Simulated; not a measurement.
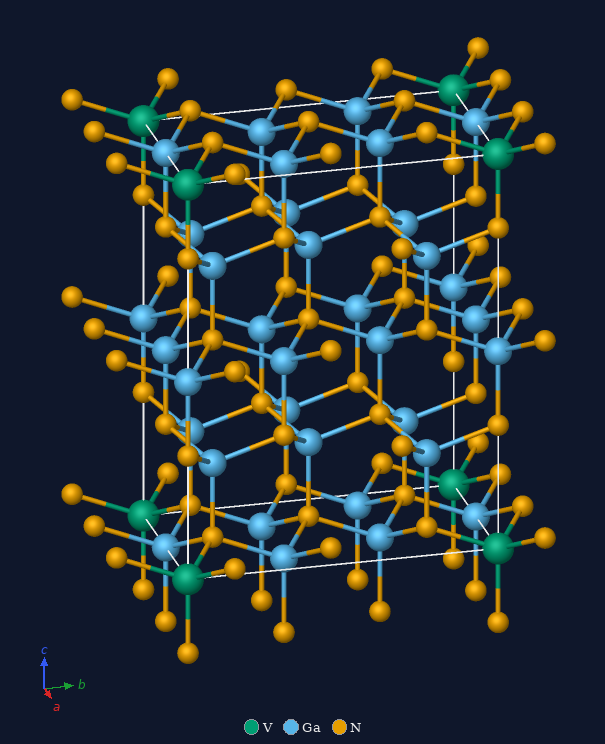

A ball-and-stick rendering, viewed slightly off an axis. The edges of the cell (the run's own, in a reduced setting) are marked. Some neighbours outside the box are added.

The lattice constants are a = 6.360 Å, b = 8.413 Å, c = 10.332 Å, α = 90.00°, β = 90.00°, γ = 100.89°.

Sticks mark Ga–N up to 2.44 Å, N–V up to 2.91 Å (cut-off distances).

The composition is VGa23N24.

### What is V bonded to?

Each V has four N in a tetrahedral arrangement at about 1.9 Å.

### What is the coordination of Ga?

Four N in a tetrahedral arrangement at about 1.9 Å.

### How far does the bonding extend?

The bonds build a three-dimensional framework.

The starting point was a structure as deposited in the Crystallography Open Database, repeated into a supercell with a point defect put in. Earlier steps of the study, as a rule a relaxation of our own, may have changed the cell and positions, so they can lie some per cent off the listed ones. The program was used for an electronic-structure calculation on it.

At this level of theory the run's own cell isn't at rest (compressed, at 8 GPa), so its distances can differ from those at equilibrium, the more so the softer the solid.

Cost: the run behind this (48 atoms in its input) took 5.6 min on 4 threads of Arm Neoverse V1, with a peak memory of 4.6 GiB. The command was `dft run input.yaml --threads 4 --pin off --max-ram 10240MiB --backend cpu --events-out ev --progress --plain --runs-dir out`. The host was shared, and the program was a development build.
